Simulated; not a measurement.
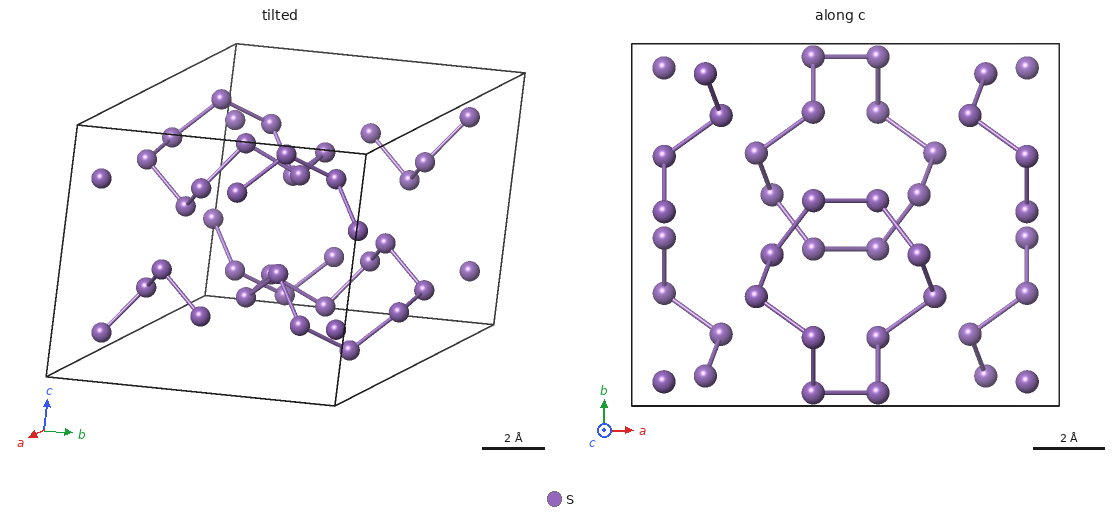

Ball-and-stick drawing of the structure, looking slightly off an axis and along the c axis. The parallelepiped is the conventional unit cell.

S, space group C2/c (No. 15), a = 12.657 Å, b = 10.223 Å, c = 8.220 Å, α = 90.00°, β = 107.66°, γ = 90.00°. The initial geometry was a structure listed in the Materials Project. Earlier steps of the study may have refined or changed the cell and positions. It was the input of a calculation with the program.

This one geometry was computed with an electronic-structure code (DFT, plane waves, PAW) at four levels of theory: HSE06, PBE0, r2SCAN and PBE.

> Which level gives the highest pressure at this volume, and what does that say about its equilibrium volume?

Highest: PBE (2.2 GPa), which points to the largest equilibrium volume. Lowest, with the smallest volume: HSE06 (0.3 GPa), PBE0 (0.2 GPa) and r2SCAN (0.6 GPa). Levels within 0.5 GPa of each other can't be told apart.

> How does the band gap change with the level of theory?

PBE: a gap of 1.91 eV, indirect; r2SCAN: a gap of 2.17 eV, indirect; HSE06: a gap of 2.95 eV, indirect; PBE0: a gap of 3.67 eV, indirect.

> Collect the results in a table.

| level | cutoff (eV) | k-mesh of the run's cell | gap (eV) | pressure (GPa) |
| --- | --- | --- | --- | --- |
| HSE06 | 420 | 2×2×2 | 2.95 | 0.3 |
| PBE0 | 420 | 2×2×2 | 3.67 | 0.2 |
| r2SCAN | 500 | 4×4×4 | 2.17 | 0.6 |
| PBE | 420 | 4×4×4 | 1.91 | 2.2 |

Gaps are taken on the k-mesh, the band path or extra points of each run.

Wall-clock times with 20 atoms in the input: PBE band structure, 8.9 s; r2SCAN single point, 9.8 s; HSE06 single point, 59 s; PBE0 single point, 63 s. They ran on one NVIDIA H100 GPU, with 2 threads of AMD EPYC 7R13 (Zen 3). The times give a sense of scale, and aren't a controlled comparison. The hosts were shared, and the program was a development build.
